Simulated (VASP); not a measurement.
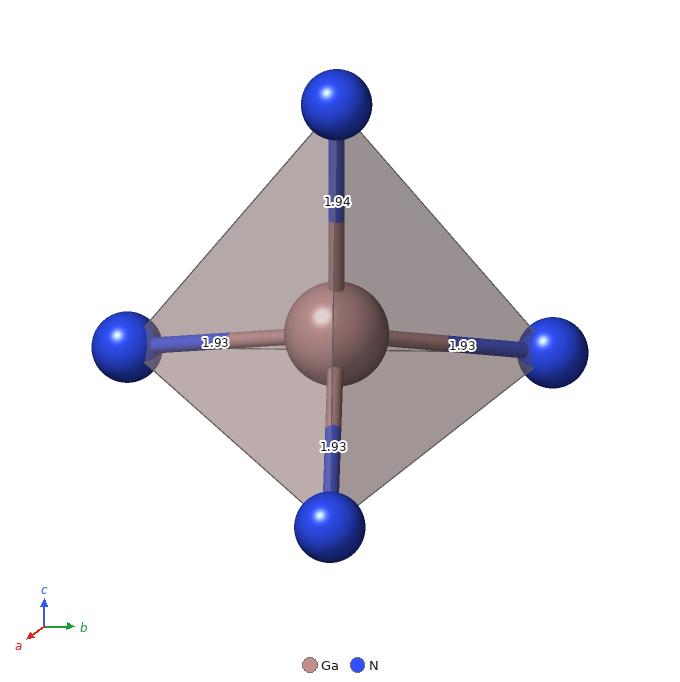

Coordination of Ga in GaN (P6_3mc); bond lengths in Å. Shape measures S are computed against regular polyhedra or, for capped shapes, the nearer of the equal-edge and equal-bond forms. Origin: coordinates from a relaxation with VASP Kohn-Sham DFT of a periodic cell, MS2, VASP PAW PBE potentials, recommended in VASP.

Q: What geometry does the central atom have?

A: GaN4: an essentially ideal tetrahedron (coordination number 4, S = 0.00; next best see-saw, S = 9.7).

Q: Does the central atom sit at the centroid of its ligands?

A: Yes, to within 0.01 Å; the site symmetry is 3m.

Timing: the MS2 cell relaxation behind this (4 atoms in its input) took 16 min of wall time on one MPI rank of Intel Xeon Platinum 8559C (Emerald Rapids). The host was shared with other jobs.
